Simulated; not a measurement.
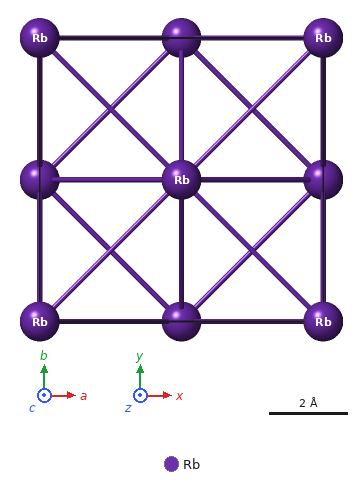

A scan of solid Rb (Fm-3m): the cell is strained equally along x and y, with the atoms kept at their fractional coordinates. x, y and z are the Cartesian axes of the input. The picture shows the reference cell. Style: ball-and-stick. Shown: the conventional cell (4 times the calculation's cell), along the c axis. Lengths and directions refer to the drawn axes.

The calculation used an electronic-structure code, DFT PBE+D3(BJ), scalar-relativistic, plane waves, PAW. (plane-wave cutoff 420 eV; k-point mesh 12 × 12 × 12; occupations gaussian; smearing width 0.15 eV; no spin polarisation). Energies (free energies at the smearing named) are counted from the cell as listed in its source, which wasn't relaxed.

Input file:
```yaml
crystal:
  lattice:
    - [0.0, 3.63988467, 3.63988467]
    - [3.63988467, 0.0, 3.63988467]
    - [3.63988467, 3.63988467, 0.0]
  atoms:
    - { symbol: Rb, position: [0.0, 0.0, 0.0] }
basis:
  ecutwfc: 420
kpoints:
  mp_grid: { grid: [12, 12, 12] }
hamiltonian:
  xc: pbe
  dispersion: d3bj
scf:
  occupations: { method: gaussian, width: 0.15 }
output:
  forces: true
  stress: true
  eigenvalues: true
```

Launched with:
```bash
dft run input.yaml --threads 1 --pin off --max-ram 1228MiB --backend cpu --events-out ev --progress --plain --runs-dir out
```

What energies does the calculation give (the strain: −0.1500, −0.1125, −0.0750, 0.0000, 0.0375, 0.0750, 0.1125, 0.1500)?

```
 strain  ΔE (meV/atom)
−0.1500           36.6
−0.1125            5.8
−0.0750           −8.1
 0.0000            0.0
 0.0375           16.6
 0.0750           39.1
 0.1125           65.8
 0.1500           95.7
```

The lowest computed point lies at the strain −0.075 (−8.1 meV/atom). The end points stand at 36.6 meV/atom (−0.15) and 95.7 meV/atom (0.15). The distortion takes the space group from Fm-3m to I4/mmm. At the strain −0.15 the cell of the drawing goes a 7.280 → 6.188 Å, b 7.280 → 6.188 Å.

The computed profile:

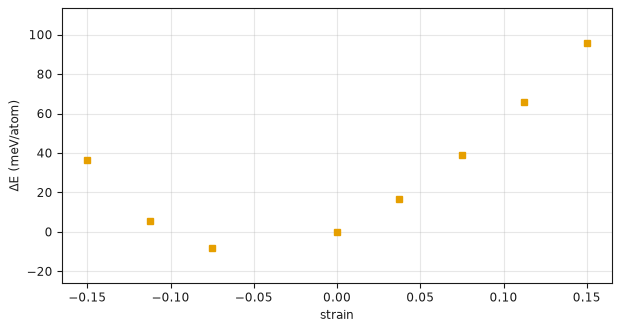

Cost: 8 of the runs behind this (PBE+D3(BJ) single point) needed 3.7 to 9.5 s of wall time each (median 8.4 s), on one thread (processor not recorded). The program was a development build.
